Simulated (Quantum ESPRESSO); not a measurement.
## Energy of LaCu2 along an even scaling of the cell

System: LaCu2 (P6/mmm, 3 atoms in the cell).
Method: Kohn-Sham DFT of a periodic cell, PBE, SSSP 1.3 efficiency PBE, no spin polarisation (Quantum ESPRESSO 7.5).

The 7 runs differ only in the geometry, by an even scaling of the cell at fixed fractional positions. The structure derives from an entry of the Crystallography Open Database.

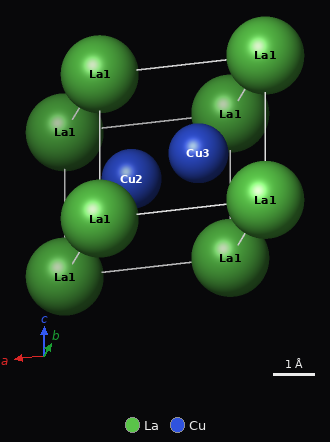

Figure 1. The structure of run 4 (spheres-only view of the cell of the calculation, seen at an oblique angle; atoms are numbered from 1 in the order of the input).

**Input file of run 4**
```
&CONTROL
  calculation = 'scf'
  prefix = 'pwscf'
  outdir = './tmp'
  pseudo_dir = './pseudo'
  tprnfor = .true.
  tstress = .true.
  disk_io = 'low'
/
&SYSTEM
  ibrav = 0
  nat = 3
  ntyp = 2
  ecutwfc = 55
  ecutrho = 440
  nbnd = 24
  occupations = 'smearing'
  smearing = 'fd'
  degauss = 0.00367493
/
&ELECTRONS
  conv_thr = 6d-10
  electron_maxstep = 120
  mixing_beta = 0.5
/
ATOMIC_SPECIES
La   138.9055 La.paw.z_11.atompaw.wentzcovitch.v1.2.upf
Cu    63.5460 Cu.paw.z_11.ld1.psl.v1.0.0-low.upf
CELL_PARAMETERS angstrom
   4.3450000000    0.0000000000    0.0000000000
  -2.1725000000    3.7628803794    0.0000000000
   0.0000000000    0.0000000000    3.8190000000
ATOMIC_POSITIONS crystal
La     0.0000000000    0.0000000000    0.0000000000
Cu     0.6666666667    0.3333333333    0.5000000000
Cu     0.3333333333    0.6666666667    0.5000000000
K_POINTS automatic
7 7 7 0 0 0
```

**File pp_density.in of run 4**
```
&INPUTPP
  prefix = 'pwscf'
  outdir = './tmp'
  filplot = 'density.dat'
  plot_num = 0
/
&PLOT
  nfile = 1
  filepp(1) = 'density.dat'
  iflag = 3
  output_format = 6
  fileout = 'density.cube'
/
```

**File pp_potential.in of run 4**
```
&INPUTPP
  prefix = 'pwscf'
  outdir = './tmp'
  filplot = 'potential.dat'
  plot_num = 11
/
&PLOT
  nfile = 1
  filepp(1) = 'potential.dat'
  iflag = 3
  output_format = 6
  fileout = 'potential.cube'
/
```

Command:
```bash
OMP_NUM_THREADS=1 pw.x -in pw.in > pw.out
OMP_NUM_THREADS=1 pp.x -in pp_density.in > pp_density.out
OMP_NUM_THREADS=1 pp.x -in pp_potential.in > pp_potential.out
```

Run 3 has the same physical settings and fractional positions; its lattice vectors (Å) are:
```
   4.315838    0.000000    0.000000
  -2.157919    3.737625    0.000000
   0.000000    0.000000    3.793368
```

**Results, with one run withheld**

| run | volume per atom (Å³) | free energy per atom, from the lowest run given (meV) | pressure (GPa) |
| --- | --- | --- | --- |
| 1 | 19.564 | 23.89 | 5.50 |
| 2 | 19.981 | 11.52 | 3.65 |
| 3 | 20.397 | ? | ? |
| 4 | 20.813 | 0.00 | 0.48 |
| 5 | 21.229 | 0.02 | −0.87 |
| 6 | 21.646 | 3.40 | −2.10 |
| 7 | 22.062 | 9.82 | −3.19 |

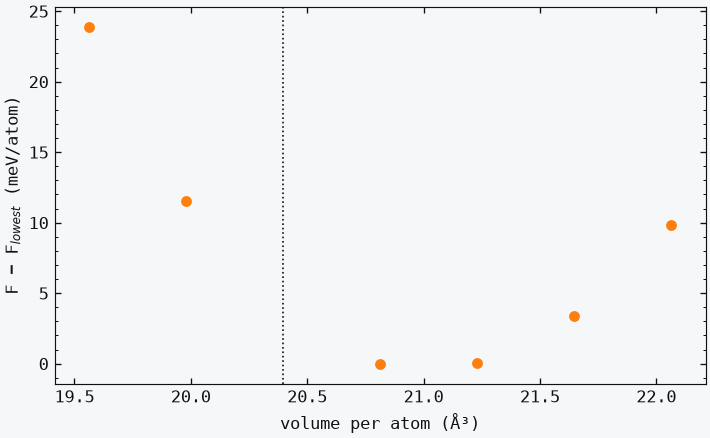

Figure 2. Free energy per atom of the runs given; the dotted line marks run 3.

What should run 3 give?

A cubic polynomial in V^(−2/3) (the Birch–Murnaghan form), fitted to the 6 runs given, misses them by at most 0.01 meV per atom. With x = V^(−2/3) − 0.13200 Å⁻², it reads F = −0.14287 + 822.08 x + 5.884e+05 x² + 31029 x³ (meV per atom). At run 3 it gives 3.71 meV per atom, and the run itself gives 3.70. The slope of the fit gives a pressure −dF/dV of 2.19 GPa there, and the run prints 1.98 GPa. The two needn't agree exactly: the fit is approximate, and the printed stress is taken on a finite basis. The fit has its minimum at 21.018 Å³ per atom, where V d²F/dV² gives 68.7 GPa. Cell shape and fractional positions are held, so this is the stiffness under even scaling; the relaxed bulk modulus wasn't computed.

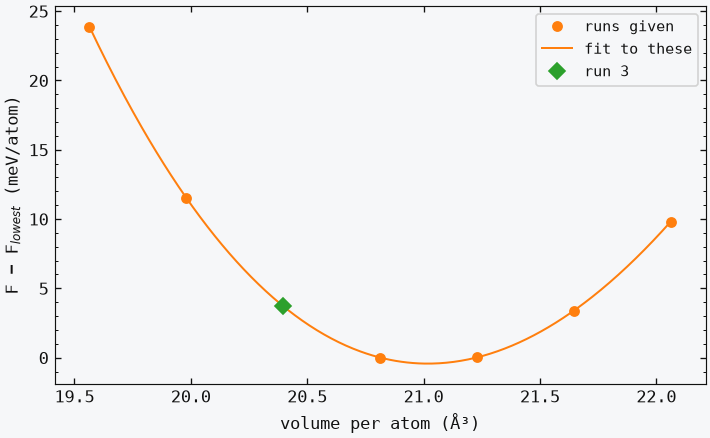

Figure 3. The fit and the withheld run.

**Some lines of the output (run 3)**
```
[...]
     total energy              =    -884.46937057 Ry
     total energy              =    -884.46992528 Ry
     total energy              =    -884.46998762 Ry
     total energy              =    -884.46999031 Ry
     total energy              =    -884.46999191 Ry
     total energy              =    -884.46999310 Ry
     total energy              =    -884.46999329 Ry
     total energy              =    -884.46999331 Ry
     total energy              =    -884.46999332 Ry
     the Fermi energy is    11.6338 ev
!    total energy              =    -884.46999332 Ry
     The total energy is F=E-TS. E is the sum of the following terms:
     Computing stress (Cartesian axis) and pressure
          total   stress  (Ry/bohr**3)                   (kbar)     P=       19.76
```

Notes on the run: negative rho.

Cost: 7 timed runs behind this (PBE single point; inputs of 3 atoms) took 1.9 to 2.4 min of wall time each (median 2.1 min), on one thread of Arm Neoverse V1. The hosts were shared with other jobs.
